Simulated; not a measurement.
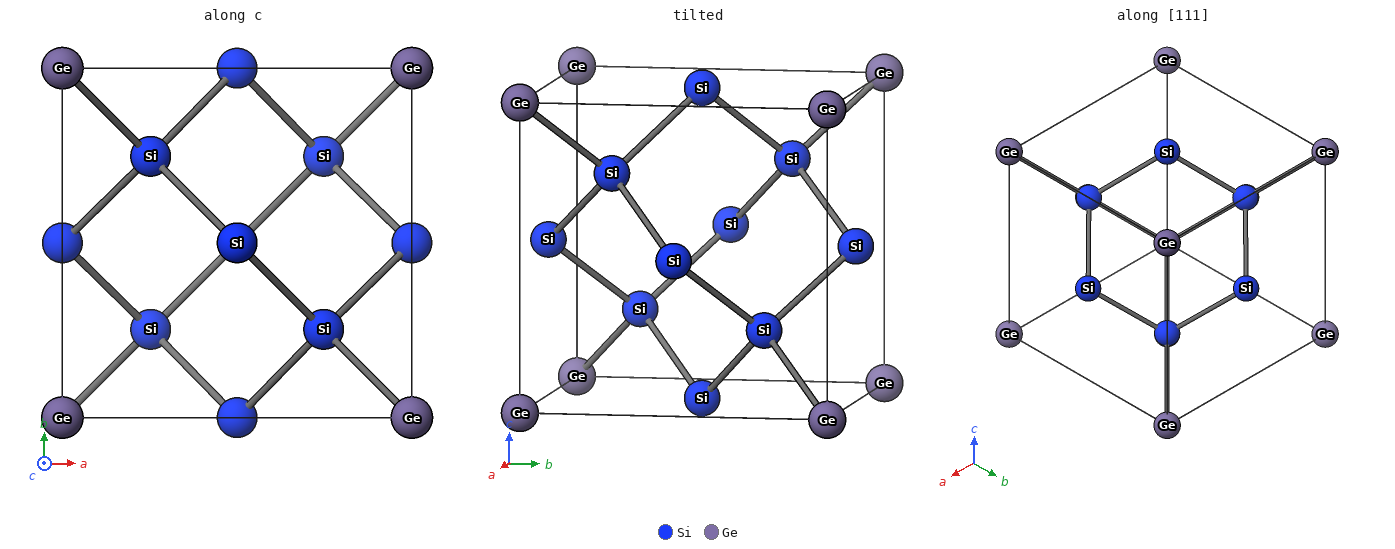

Crystal structure, ball-and-stick style, seen along the c axis, slightly off an axis and along [111]. Thin lines show the conventional unit cell, with boundary atoms drawn in all their periodic places. Cell: a = 5.741 Å, b = 5.741 Å, c = 5.741 Å, α = 90.00°, β = 90.00°, γ = 90.00°.

- The stoichiometry is Si₇Ge.
- It belongs to space group P-43m (No. 215) and has a primitive cubic lattice.
- In the cell are 7 Si, 1 Ge, which makes 1 formula unit.
- Ge is coordinated by four Si in a tetrahedral arrangement at about 2.5 Å. Si takes two kinds of site: 4e with three Si and one Ge in a tetrahedral arrangement (about 2.5 Å to Si, 2.5 Å to Ge); 3c with four Si in a tetrahedral arrangement at about 2.5 Å.
- The bonds build a three-dimensional framework.

The initial geometry was a structure listed in the Materials Project. The cell was then strained or its atoms displaced on purpose. It went into a calculation with the program.

At this level of theory the run's own cell isn't at rest (stretched, at -10 GPa), so its distances can differ from those at equilibrium, the more so the softer the solid.

Time and hardware: the r2SCAN single point behind this (8 atoms in its input) took 11 s of wall time on 2 threads of Arm Neoverse V2, with a peak memory of 0.75 GiB. Command: `dft run input.yaml --threads 2 --pin off --max-ram 5120MiB --backend cpu --events-out ev --progress --plain --runs-dir out`. The host was shared, and the program was a development build.
